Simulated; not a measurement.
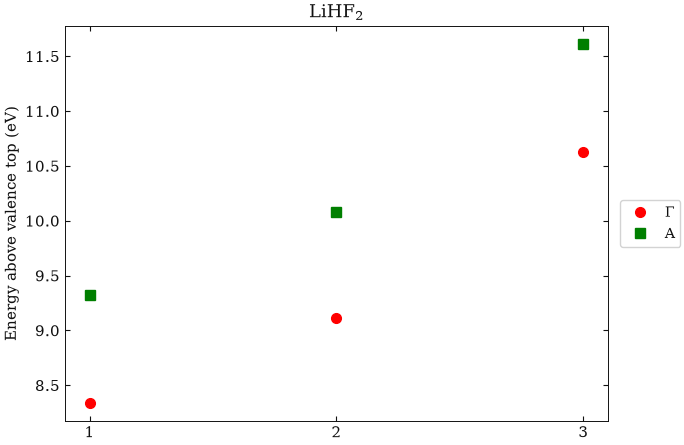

Lowest conduction level at each named k point, counted from the valence-band top at A, by several methods on one cell of LiHF2, space group C2/m (No. 12), 4 atoms in the primitive cell, relaxed with r2SCAN+rVV10, then under +2.3 % uniaxial y strain; a = 2.95 Å, b = 2.95 Å, c = 5.52 Å, α = 121.85°, β = 121.85°, γ = 61.13°. All runs are without spin-orbit coupling and carry no moments. Points keep the names that they have in the unstrained cell. The names follow the standardised cell of this lattice; in reduced coordinates of the cell that was run, A is (0, 0, 0.5). The cell is at 4 GPa in PBE.

### Which column is which method? They are PBE, HSE06 and r2SCAN.

1 is PBE; 2 is r2SCAN; 3 is HSE06.

| method | program | Γ (eV) | A (eV) |
| --- | --- | --- | --- |
| PBE | unnamed code | 8.34 | 9.32 |
| r2SCAN | unnamed code | 9.11 | 10.08 |
| HSE06 | unnamed code | 10.63 | 11.61 |

### Does HSE06 shift these levels rigidly from PBE?

The shifts are +2.29 eV at Γ and +2.29 eV at A, and at points that aren't plotted +2.60 eV (C) and +2.38 eV (D): over the named points that both runs hold, a spread of 0.31 eV on a mean of 2.39 eV, so one shift describes them only roughly.

Settings. PBE: built-in PAW set, 10×10×6 k mesh, 420 eV cutoff, Fermi-Dirac smearing of 0.02 eV. r2SCAN: built-in PAW set, 10×10×6 k mesh, 500 eV cutoff, fixed occupations. HSE06: built-in PAW set, 8×8×4 k mesh, 420 eV cutoff, fixed occupations.

The cell comes from a database of computed structures, and whether it is the stable form of this composition wasn't checked. LDA, GGA and most meta-GGA functionals understate gaps. r2SCAN and HSE06: the PAW data sets were made with another functional. The names follow the standardised cell of this lattice; in reduced coordinates of the cell that was run, C is (0.346, −0.346, 0) and D is (0.692, 0.308, −0.5).

Wall-clock times with 4 atoms in the input: PBE single point, 1.5 s; r2SCAN single point, 2.7 s; HSE06 single point, 34 s. They ran on 4 threads of Intel Xeon Platinum 8375C (Ice Lake). Launch command: `dft run input.yaml --threads 4 --pin off --max-ram 4608MiB --backend cpu --events-out ev --progress --plain --runs-dir out`. The times give a sense of scale, and aren't a controlled comparison. The hosts were shared with other jobs. The program was a development build.
